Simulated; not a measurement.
## Electronic structure of GaSb in real space

```cif
data_structure
_symmetry_space_group_name_H-M 'P 1'
_symmetry_Int_Tables_number 1
_cell_length_a 5.5069
_cell_length_b 5.5069
_cell_length_c 3.1814
_cell_angle_alpha 90.000
_cell_angle_beta 90.000
_cell_angle_gamma 90.000
_cell_volume 96.48
loop_
_atom_site_label
_atom_site_type_symbol
_atom_site_fract_x
_atom_site_fract_y
_atom_site_fract_z
_atom_site_occupancy
Sb1 Sb 0.50000 0.50000 0.50000 1
Sb2 Sb 0.00000 0.00000 0.00000 1
Ga1 Ga 0.00000 0.50000 0.75000 1
Ga2 Ga 0.50000 0.00000 0.25000 1
```

Space group I-4m2; a cell that goes back to a database of computed crystals (as listed there, or changed since), not necessarily the ambient phase; computed pressure about −4 GPa in this cell.

Theory: Kohn-Sham DFT of a periodic cell, PBEsol0, built-in PAW.

In a PAW calculation such maps are meaningful between the atoms, not at the nuclei.

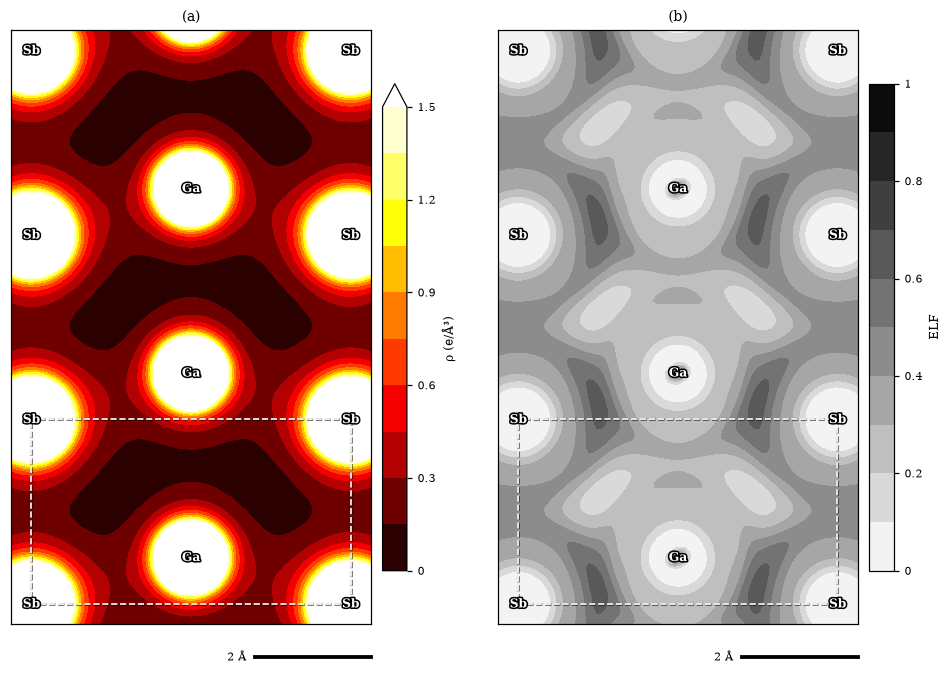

Figure 1. (a) valence charge density (pseudo); (b) ELF on the (010) plane of the conventional cell.

### What do the fields say about this system?

- The section cuts through Sb and Ga sites.
- Ga–Sb (2.87 Å): ρ is about 0.29 e/Å³ halfway; the ELF peaks at about 0.65 between the atoms.
- Sb–Sb (3.18 Å): ρ is about 0.21 e/Å³ halfway; the ELF is about 0.45 at the midpoint.
- Between the atoms the lowest density in this plane is 0.09 e/Å³.
- The features right at Ga lie inside the PAW spheres, where the map follows smoothed inner orbitals and isn't to be read closely.

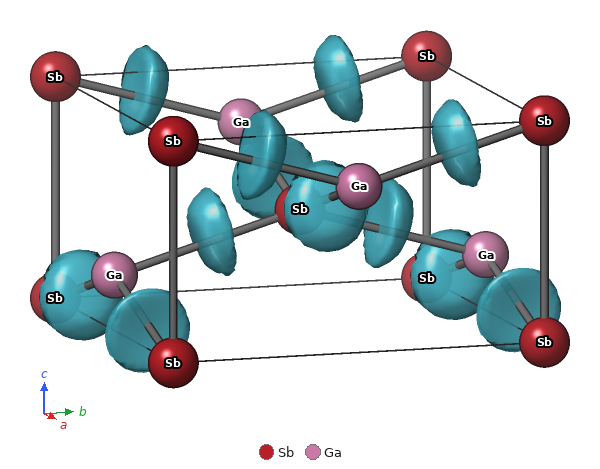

Figure 2. Isosurface of the ELF at 0.55 (cyan), seen slightly off an axis. Core shells and regions of very low density are left out. Sticks mark near contacts.

### Describe the localisation domains.

At this value the surface marks out eight regions between bonded Ga–Sb atoms, counted in one cell of 4 atoms. Regions shared between cells count once.

### Metal or insulator at this level of theory?

It is metallic or semimetallic at this level of theory: no gap opens.

The PBEsol0 single point behind this (2 atoms in its input) took 18 s on one NVIDIA H100 GPU, with 2 threads of AMD EPYC 7R13 (Zen 3). The host was shared with other jobs. The program was a development build.
